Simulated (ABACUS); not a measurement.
**Electronic-structure run, with input and output: CSO (part 1 of 2)**

CSO (Cm, 3 atoms in the cell), computed with Kohn-Sham DFT of a periodic cell, r2SCAN, SG15 ONCV 1.2 PBE, no spin polarisation (ABACUS 3.10.1).

The structure derives from a Materials Project entry.

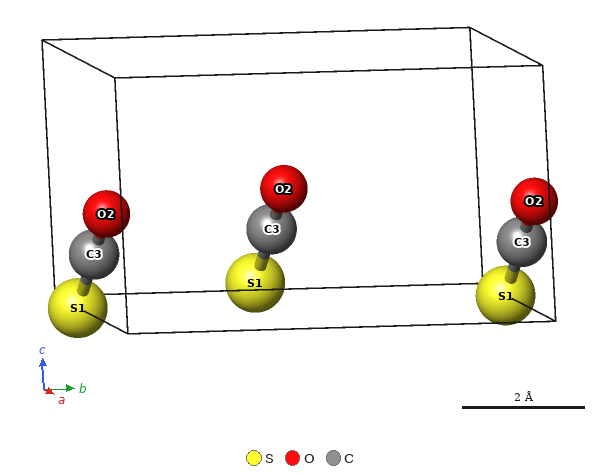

*The input geometry (ball-and-stick view of the cell 2 times as large as that of the calculation, set on its symmetry axes, seen slightly off an axis; atoms are numbered from 1 in the order of the input). An atom can appear more than once, as a periodic image.*

**Input**
```
INPUT_PARAMETERS
suffix              CSO
calculation         scf
basis_type          pw
pseudo_dir          ./
symmetry            1
dft_functional      MGGA_X_R2SCAN+MGGA_C_R2SCAN
ecutwfc             97
pseudo_rcut         7
nspin               1
nbands              18
ks_solver           dav
smearing_method     fd
smearing_sigma      0.00367493
scf_thr             1e-08
scf_nmax            100
mixing_type         broyden
mixing_beta         0.7
cal_force           1
cal_stress          1
mixing_tau          1
out_chg             1
kpar                4
```

**File STRU**
```
ATOMIC_SPECIES
S 32.0600 S_ONCV_PBE-1.2.upf
O 15.9990 O_ONCV_PBE-1.2.upf
C 12.0110 C_ONCV_PBE-1.2.upf

LATTICE_CONSTANT
1.8897261246

LATTICE_VECTORS
2.6007160000 -3.6278610000 0.0000000000
2.6007160000 3.6278610000 0.0000000000
-0.9309900000 0.0000000000 4.1416230000

ATOMIC_POSITIONS
Direct

S
0.0
1
0.3116820000 0.3116820000 0.9985050000 1 1 1

O
0.0
1
0.7837420000 0.7837420000 0.4364290000 1 1 1

C
0.0
1
0.5803870000 0.5803870000 0.2483450000 1 1 1
```

**File KPT**
```
K_POINTS
0
Gamma
4 4 4 0 0 0
```

Run as:
```bash
OMP_NUM_THREADS=1 mpirun -np 4 abacus > log
```

**The program's output**
```
ABACUS v3.10.1

               Atomic-orbital Based Ab-initio Computation at UStc

 ------------------------------------------------------------------------------------

 READING GENERAL INFORMATION
                           global_out_dir = OUT.CSO/
                           global_in_card = INPUT
                               pseudo_dir = ./
                              orbital_dir =
                                    DSIZE = 4
                                    GSIZE = 1

 READING UNITCELL INFORMATION
                                    ntype = 3
                  lattice constant (Bohr) = 1.88973
              lattice constant (Angstrom) = 1

 READING ATOM TYPE 1
                               atom label = S
                      L=0, number of zeta = 1
                      L=1, number of zeta = 1
                      L=2, number of zeta = 1
             number of atom for this type = 1

 READING ATOM TYPE 2
                               atom label = O
                      L=0, number of zeta = 1
                      L=1, number of zeta = 1
                      L=2, number of zeta = 1
             number of atom for this type = 1

 READING ATOM TYPE 3
                               atom label = C
                      L=0, number of zeta = 1
                      L=1, number of zeta = 1
                      L=2, number of zeta = 1
             number of atom for this type = 1

                        TOTAL ATOM NUMBER = 3
DIRECT COORDINATES
    atom                   x                   y                   z     mag                  vx                  vy                  vz
taud_S1            0.3116820000        0.3116820000        0.9985050000  0.0000        0.0000000000        0.0000000000        0.0000000000
taud_O1            0.7837420000        0.7837420000        0.4364290000  0.0000        0.0000000000        0.0000000000        0.0000000000
taud_C1            0.5803870000        0.5803870000        0.2483450000  0.0000        0.0000000000        0.0000000000        0.0000000000

                          Volume (Bohr^3) = 527.401
                             Volume (A^3) = 78.1526

 Lattice vectors: (Cartesian coordinate: in unit of a_0)
             +2.60072            -3.62786                  +0
             +2.60072            +3.62786                  +0
             -0.93099                  +0            +4.14162
 Reciprocal vectors: (Cartesian coordinate: in unit of 2 pi/a_0)
            +0.192255           -0.137822          +0.0432167
            +0.192255           +0.137822          +0.0432167
                   -0                  -0           +0.241451
 The esolver type has been set to : ksdft_pw

                PAO radial cut off (Bohr) = 7

 Read in pseudopotential file is S_ONCV_PBE-1.2.upf
                     pseudopotential type = NC
          exchange-correlation functional = PBE
                 nonlocal core correction = 0
                        valence electrons = 6
                                     lmax = 1
                           number of zeta = 0
                     number of projectors = 4
                           L of projector = 0
                           L of projector = 0
                           L of projector = 1
                           L of projector = 1
 XC functional updated to : MGGA_X_R2SCAN+MGGA_C_R2SCAN
          exchange-correlation functional = MGGA_X_R2SCAN+MGGA_C_R2SCAN
                PAO radial cut off (Bohr) = 7

 Read in pseudopotential file is O_ONCV_PBE-1.2.upf
                     pseudopotential type = NC
          exchange-correlation functional = PBE
                 nonlocal core correction = 0
                        valence electrons = 6
                                     lmax = 1
                           number of zeta = 0
                     number of projectors = 4
                           L of projector = 0
                           L of projector = 0
                           L of projector = 1
                           L of projector = 1
 XC functional updated to : MGGA_X_R2SCAN+MGGA_C_R2SCAN
          exchange-correlation functional = MGGA_X_R2SCAN+MGGA_C_R2SCAN
                PAO radial cut off (Bohr) = 7

 Read in pseudopotential file is C_ONCV_PBE-1.2.upf
                     pseudopotential type = NC
          exchange-correlation functional = PBE
                 nonlocal core correction = 0
                        valence electrons = 4
                                     lmax = 1
                           number of zeta = 0
                     number of projectors = 4
                           L of projector = 0
                           L of projector = 0
                           L of projector = 1
                           L of projector = 1
 XC functional updated to : MGGA_X_R2SCAN+MGGA_C_R2SCAN
          exchange-correlation functional = MGGA_X_R2SCAN+MGGA_C_R2SCAN
     initial pseudo atomic orbital number = 0

 SETUP THE ELECTRONS NUMBER
             electron number of element S = 6
       total electron number of element S = 6
             electron number of element O = 6
       total electron number of element O = 6
             electron number of element C = 4
       total electron number of element C = 4
            AUTOSET number of electrons:  = 16
                           occupied bands = 8
                                   NBANDS = 18
                                   NLOCAL = 27

 SETUP THE PLANE WAVE BASIS
 energy cutoff for charge/potential (unit:Ry) = 388
            fft grid for charge/potential = [ 54, 54, 54 ]
                        fft grid division = [ 1, 1, 1 ]
        big fft grid for charge/potential = [ 54, 54, 54 ]
                                     nbxx = 157464
                                     nrxx = 157464

 SETUP PLANE WAVES FOR CHARGE/POTENTIAL
                    number of plane waves = 68045
                         number of sticks = 2077

 PARALLEL PW FOR CHARGE/POTENTIAL
     PROC   COLUMNS(POT)             PW
        1           2077          68045
 --------------- sum -------------------
        1           2077          68045
                            number of |g| = 17321
                                  max |g| = 35.0913
                                  min |g| = 0

----------- Double Check Mixing Parameters Begin ------------
mixing_type: broyden
mixing_beta: 0.7
mixing_gg0: 1
mixing_gg0_min: 0.1
mixing_ndim: 8
----------- Double Check Mixing Parameters End ------------

 LATTICE VECTORS: (CARTESIAN COORDINATE: IN UNIT OF A0)
             +2.60072            -3.62786                  +0
             +2.60072            +3.62786                  +0
             -0.93099                  +0            +4.14162
                       right hand lattice = 1
                                   NORM_A = 4.46375
                                   NORM_B = 4.46375
                                   NORM_C = 4.24497
                           ALPHA (DEGREE) = 97.3413
                           BETA  (DEGREE) = 97.3413
                           GAMMA (DEGREE) = 108.729

 The lattice vectors have been changed (STRU_SIMPLE.cif)

(for optimal symmetric configuration:)
                             BRAVAIS TYPE = 13
                     BRAVAIS LATTICE NAME = 13. Monoclinic A (base-center)
                                    ibrav = 13
                                    IBRAV = 13
                                  BRAVAIS = BASE CENTERED MONOLINIC CELL
                       LATTICE CONSTANT A = 5.20143
                                B/A RATIO = 1.39495
                                C/A RATIO = 1.98748
                                COS(BETA) = -0.91624
Original cell was already a primitive cell.
                        ROTATION MATRICES = 4
              PURE POINT GROUP OPERATIONS = 2
                   SPACE GROUP OPERATIONS = 2
                                       C2 = 0
                                       C3 = 0
                                       C4 = 0
                                       C6 = 0
                                       S1 = 1
                                       S3 = 0
                                       S4 = 0
                                       S6 = 0
                              POINT GROUP = C_1h
                                       C2 = 0
                                       C3 = 0
                                       C4 = 0
                                       C6 = 0
                                       S1 = 1
                                       S3 = 0
                                       S4 = 0
                                       S6 = 0
               POINT GROUP IN SPACE GROUP = C_1h

 SETUP K-POINTS
                                    nspin = 1
                   Input type of k points = Monkhorst-Pack(Gamma)
                                   nkstot = 64
                       right hand lattice = 1
(for reciprocal lattice: )
                             BRAVAIS TYPE = 13
                     BRAVAIS LATTICE NAME = 13. Monoclinic A (base-center)
                                    ibrav = 13
                       right hand lattice = 1
(for k-lattice: )
                             BRAVAIS TYPE = 13
                     BRAVAIS LATTICE NAME = 13. Monoclinic A (base-center)
                                    ibrav = 13
                       right hand lattice = 1
                        ROTATION MATRICES = 4
                               nkstot_ibz = 24
K-POINTS REDUCTION ACCORDING TO SYMMETRY
     IBZ    DIRECT_X    DIRECT_Y    DIRECT_Z  WEIGHT  ibz2bz
       1  0.00000000  0.00000000  0.00000000  0.0156       0
       2  0.25000000  0.00000000  0.00000000  0.0625       1
       3  0.50000000  0.00000000  0.00000000  0.0312       2
       4  0.25000000  0.25000000  0.00000000  0.0312       5
       5  0.50000000  0.25000000  0.00000000  0.0625       6
       6 -0.25000000  0.25000000  0.00000000  0.0312       7
       7  0.50000000  0.50000000  0.00000000  0.0156      10
       8  0.00000000  0.00000000  0.25000000  0.0312      16
       9  0.25000000  0.00000000  0.25000000  0.0625      17
      10  0.50000000  0.00000000  0.25000000  0.0625      18
      11 -0.25000000  0.00000000  0.25000000  0.0625      19
      12  0.25000000  0.25000000  0.25000000  0.0312      21
      13  0.50000000  0.25000000  0.25000000  0.0625      22
      14 -0.25000000  0.25000000  0.25000000  0.0625      23
      15  0.50000000  0.50000000  0.25000000  0.0312      26
      16  0.50000000  0.25000000 -0.25000000  0.0625      27
      17  0.25000000  0.25000000 -0.25000000  0.0312      31
      18  0.00000000  0.00000000  0.50000000  0.0156      32
      19  0.25000000  0.00000000  0.50000000  0.0625      33
      20  0.50000000  0.00000000  0.50000000  0.0312      34
      21  0.25000000  0.25000000  0.50000000  0.0312      37
      22  0.50000000  0.25000000  0.50000000  0.0625      38
      23 -0.25000000  0.25000000  0.50000000  0.0312      39
      24  0.50000000  0.50000000  0.50000000  0.0156      42

                               nkstot now = 24
[... K-POINTS DIRECT COORDINATES: 24 rows ...]

           k-point number in this process = 6
       minimum distributed K point number = 6
[... stars of the k points ...]

[... K-POINTS CARTESIAN COORDINATES: 6 rows ...]

[... K-POINTS DIRECT COORDINATES: 6 rows ...]

 SETUP PLANE WAVES FOR WAVE FUNCTIONS
     energy cutoff for wavefunc (unit:Ry) = 97
              fft grid for wave functions = [ 54, 54, 54 ]
                    number of plane waves = 9883
                         number of sticks = 567

 PARALLEL PW FOR WAVE FUNCTIONS
     PROC   COLUMNS(POT)             PW
        1            567           9883
 --------------- sum -------------------
        1            567           9883

 SETUP NONLOCAL PSEUDOPOTENTIALS IN PLANE WAVE BASIS
 S non-local projectors:
 projector 1 L=0
 projector 2 L=0
 projector 3 L=1
 projector 4 L=1
 O non-local projectors:
 projector 1 L=0
 projector 2 L=0
 projector 3 L=1
 projector 4 L=1
 C non-local projectors:
 projector 1 L=0
 projector 2 L=0
 projector 3 L=1
 projector 4 L=1
      TOTAL NUMBER OF NONLOCAL PROJECTORS = 24

 Init Non-Local PseudoPotential table :
 Init Non-Local-Pseudopotential done.

                                     npwx = 8531

 -------------------------------------------
 SELF-CONSISTENT
 -------------------------------------------
                                 init_chg = atomic

 PW ALGORITHM --------------- ION=   1  ELEC=   1--------------------------------

 Density error is 0.25144035533
                          Error Threshold = 0.01
----------------------------------------------------------
     Energy           Rydberg                 eV
----------------------------------------------------------
 E_KohnSham     -63.6656887374       -866.2161339233
 E_Harris       -60.3599440597       -821.2391701728
 E_Fermi        -0.0892049125        -1.2136950989
----------------------------------------------------------

 PW ALGORITHM --------------- ION=   1  ELEC=   2--------------------------------

 Density error is 0.211390878666
                          Error Threshold = 0.00157150222081
----------------------------------------------------------
     Energy           Rydberg                 eV
```
